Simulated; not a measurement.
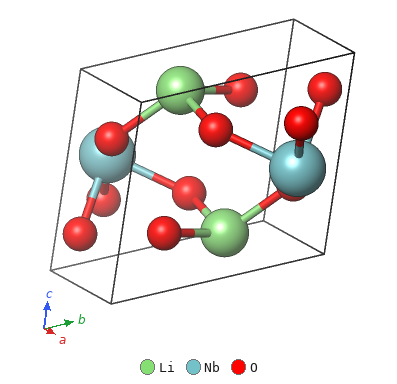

A ball-and-stick rendering, viewed slightly off an axis. One cell (the run's own, in a reduced setting) is framed, with atoms on its boundary repeated.

```yaml
crystal:
  lattice:
    - [-2.59184, 4.48919, 0.00000]
    - [-5.18367, 0.00000, 0.00000]
    - [-2.59184, 1.49640, 4.75932]
  atoms:
    - { symbol: Li, position: [0.62100, 0.62100, 0.13700] }
    - { symbol: Li, position: [0.37900, 0.37900, 0.86300] }
    - { symbol: Nb, position: [0.85430, 0.85430, 0.43710] }
    - { symbol: Nb, position: [0.14570, 0.14570, 0.56290] }
    - { symbol: O, position: [0.77500, 0.45400, 0.71400] }
    - { symbol: O, position: [0.05700, 0.77500, 0.71400] }
    - { symbol: O, position: [0.45400, 0.05700, 0.71400] }
    - { symbol: O, position: [0.22500, 0.54600, 0.28600] }
    - { symbol: O, position: [0.94300, 0.22500, 0.28600] }
    - { symbol: O, position: [0.54600, 0.94300, 0.28600] }
```

Theory: DFT, PAW plane waves, r2SCAN. Numerical settings: a 500 eV plane-wave basis, k-points about 0.24 Å⁻¹ apart, Gaussian smearing of 0.028 eV, no spin polarisation.

How are the electrons shared out in a Bader analysis?

Answer. Li +0.92 e; Nb +2.83 e; O -1.25 e.

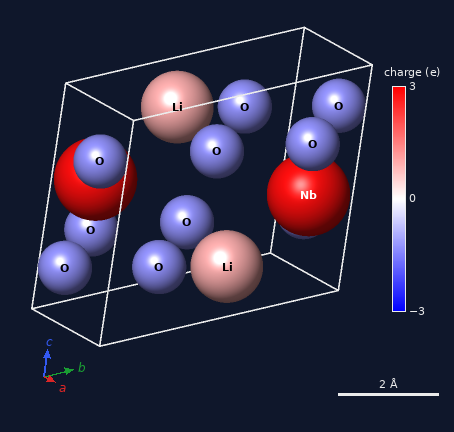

The atoms coloured by those charges.

The model is a structure as deposited in the Crystallography Open Database, scaled to 98.4 % of the listed volume; its atoms and cell weren't optimised. It was the input of a calculation with the program.

At this level of theory the cell isn't at rest (compressed, at 5 GPa and force components up to 0.9 eV/Å), so its distances can differ from those at equilibrium, the more so the softer the solid.

Cost: the run behind this (10 atoms in its input) took 98 s of wall time on one thread (processor not recorded). The program was a development build.
